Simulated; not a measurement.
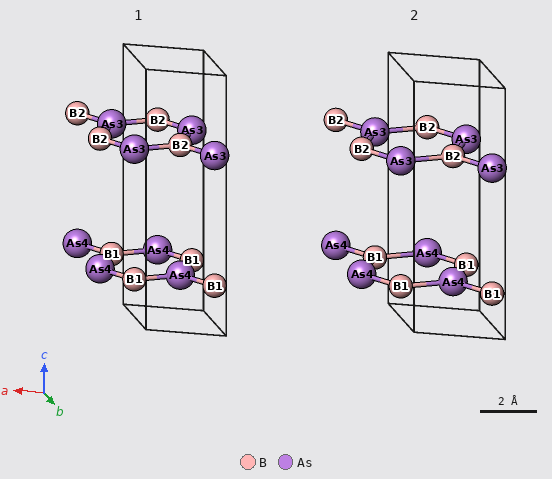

Two geometries of solid BAs (a generated structure, set up in P6_3/mmc) (coarse preliminary run), drawn at one scale. One is the start of a relaxation, the other its converged end. The picture is a ball-and-stick view of the cell of the calculation, repeated 2 × 2 × 1 with one cell outlined, seen from a free direction.

All numbers below come from an electronic-structure code, DFT PBE, scalar-relativistic, plane waves, PAW. Settings: plane-wave cutoff 420 eV; k-point mesh 6 × 6 × 2; occupations gaussian; smearing width 0.1 eV; no spin polarisation; cell and atoms relaxed; force threshold 0.05 eV/Å; at most 60 steps.

Which one is relaxed?

Answer. Structure 2 is the relaxed one. Case: N → As on all its sites, cell and atoms relaxed. The energy falls by 1078 meV per atom in 5 accepted moves (7 points after the start). All forces vanish by symmetry, so only the cell relaxes. The pressure goes from 52.51 to 0.03 GPa. At 2 points the geometry stayed and the basis and grid were re-selected for the new cell (energy shift of 9.5 meV per atom at most each time). The atoms keep their places relative to the cell (all moves are under 0.005 Å). Cell: a = b 2.973 → 3.385 Å (+13.9 %), c 9.872 → 9.518 Å (−3.6 %). Volume +25.0 %. Among the contacts that change: As3–As3 2.973 → 3.385 Å, B1–As4 1.716 → 1.954 Å. The space group stays P6_3/mmc (No. 194).

Time and hardware: the PBE cell relaxation behind this (4 atoms in its input) took 24 s of wall time on one thread of Intel Xeon at 2.5 GHz (Skylake/Cascade Lake), with a peak memory of 0.38 GiB. Command: `dft run input.yaml --threads 1 --pin off --max-ram 2560MiB --backend cpu --events-out ev --progress --plain --runs-dir out`. The host was shared with other jobs. The program was a development build.
